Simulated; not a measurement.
```cif
data_structure
_symmetry_space_group_name_H-M 'P 1'
_symmetry_Int_Tables_number 1
_cell_length_a 6.8267
_cell_length_b 6.8267
_cell_length_c 8.0774
_cell_angle_alpha 114.998
_cell_angle_beta 114.998
_cell_angle_gamma 90.000
_cell_volume 301.82
loop_
_atom_site_label
_atom_site_type_symbol
_atom_site_fract_x
_atom_site_fract_y
_atom_site_fract_z
_atom_site_occupancy
Yb1 Yb 0.62500 0.12500 0.25000 1
Sn1 Sn 0.87643 0.37643 0.75287 1
Sn2 Sn 0.12500 0.62500 0.25000 1
Sn3 Sn 0.37357 0.87357 0.74713 1
Sn4 Sn 0.49796 0.49796 0.99591 1
Sn5 Sn 0.75204 0.75204 0.50409 1
Sn6 Sn 0.00051 0.00051 0.00102 1
Sn7 Sn 0.24949 0.24949 0.49898 1
O1 O 0.93895 0.12402 0.25000 1
O2 O 0.17808 0.37352 0.74589 1
O3 O 0.43263 0.62583 0.25000 1
O4 O 0.68219 0.87763 0.75411 1
O5 O 0.31105 0.12598 0.25000 1
O6 O 0.56781 0.37237 0.74589 1
O7 O 0.81737 0.62417 0.25000 1
O8 O 0.07192 0.87648 0.75411 1
O9 O 0.49093 0.19289 0.98413 1
O10 O 0.75681 0.45876 0.51587 1
O11 O 0.00110 0.69406 0.00208 1
O12 O 0.24902 0.94199 0.49792 1
O13 O 0.49319 0.79124 0.98413 1
O14 O 0.75907 0.05711 0.51587 1
O15 O 0.00098 0.30801 0.00208 1
O16 O 0.24890 0.55594 0.49792 1
```

The SCF solution may not be the lowest one; Hubbard U of 6 eV on Yb f only; spin-polarised.

The calculation used DFT PBE+U, scalar-relativistic, plane waves, PAW.

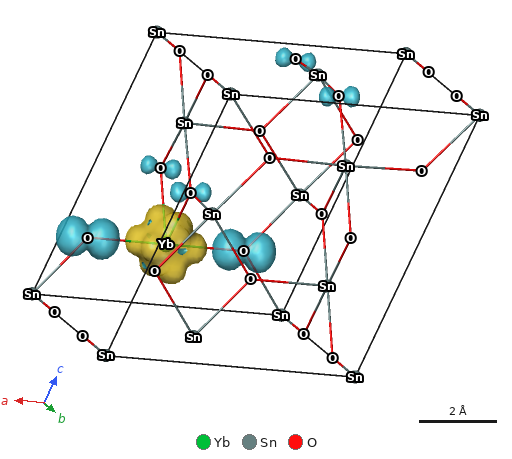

YbSn7O16 (cell with a defect). Isosurfaces of the magnetisation density (up minus down) at +0.015 (yellow) and −0.015 e/Å³ (cyan), seen at an oblique angle. Sticks mark near contacts.

The density is the valence pseudo-density of a PAW calculation; it isn't the true density close to the nuclei.

**Where is the spin, and how is it ordered?**

The largest spin moments sit on Yb: +1.0 μB in one cell of 24 atoms, with smaller moments on other sites: O (up to −0.06 μB): a single local moment. The cell of the calculation (24 atoms) carries 0.8 μB of net spin moment.

Cost: the PBE+U relaxation behind this (24 atoms in its input) took 6.7 min of wall time on 8 threads of Arm Neoverse V1, with a peak memory of 3.6 GiB. The command was `dft run input.yaml --threads 8 --pin off --max-ram 16384MiB --backend cpu --events-out ev --progress --plain --runs-dir out`. The host was shared, so the time is rough. The program was a development build.
